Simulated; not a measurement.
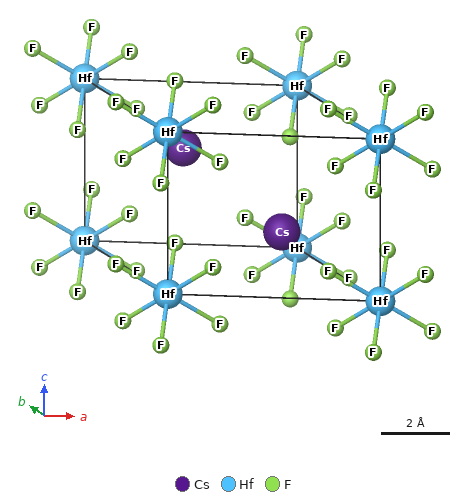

Lattice vibrations of a crystal of Cs₂HfF₆, space group P-3m1 (No. 164), at the zone centre. A ball-and-stick model of the cell of the calculation, seen slightly off an axis. Only the shorter bonds are drawn.

Method: DFT PBEsol, scalar-relativistic, plane waves, PAW. Settings: plane-wave cutoff 420 eV; k-point mesh 6 × 6 × 6; occupations gaussian; smearing width 0.05 eV; no spin polarisation.

Frequencies are those without the non-analytic (LO–TO) term.

### List the optical modes.

The calculation's cell holds 9 atoms, so there are 24 optical modes, in 16 levels. The optical modes span 3A₁g + 3A₂u + A₂g + 4E_g + 4E_u + A₁u. No level is unstable.

| level | symmetry | frequency (cm⁻¹) | activity |
| --- | --- | --- | --- |
| 1 | A₁g | 51 | Raman-active |
| 2 | A₂u | 57 | infrared-active |
| 3 | A₂g | 59 | silent |
| 4 | E_g | 63 | Raman-active |
| 5 | E_g | 70 | Raman-active |
| 6 | E_u | 70 | infrared-active |
| 7 | E_u | 130 | infrared-active |
| 8 | A₁u | 145 | silent |
| 9 | A₂u | 158 | infrared-active |
| 10 | E_u | 192 | infrared-active |
| 11 | E_g | 227 | Raman-active |
| 12 | A₁g | 239 | Raman-active |
| 13 | A₂u | 457 | infrared-active |
| 14 | E_u | 462 | infrared-active |
| 15 | E_g | 469 | Raman-active |
| 16 | A₁g | 572 | Raman-active |

The modes drawn as arrows (one member of each degenerate set), 6 of the levels:

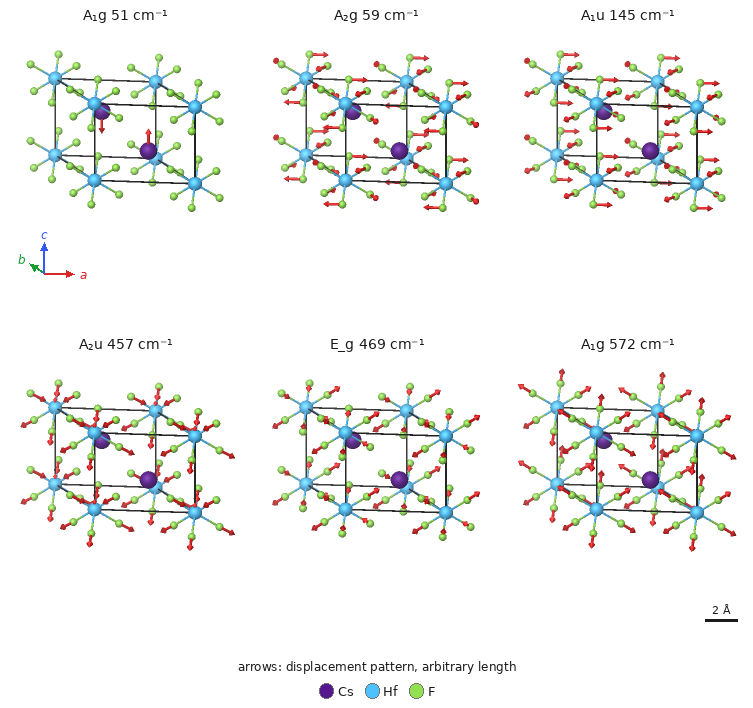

Timing: the PBEsol phonon run behind this took 4.1 min on 2 threads of Arm Neoverse V1, with a peak memory of 1 GiB. Command: `dft run input.yaml --threads 2 --pin off --max-ram 5120MiB --backend cpu --events-out ev --progress --plain --runs-dir out`. The host was shared, and the program was a development build.
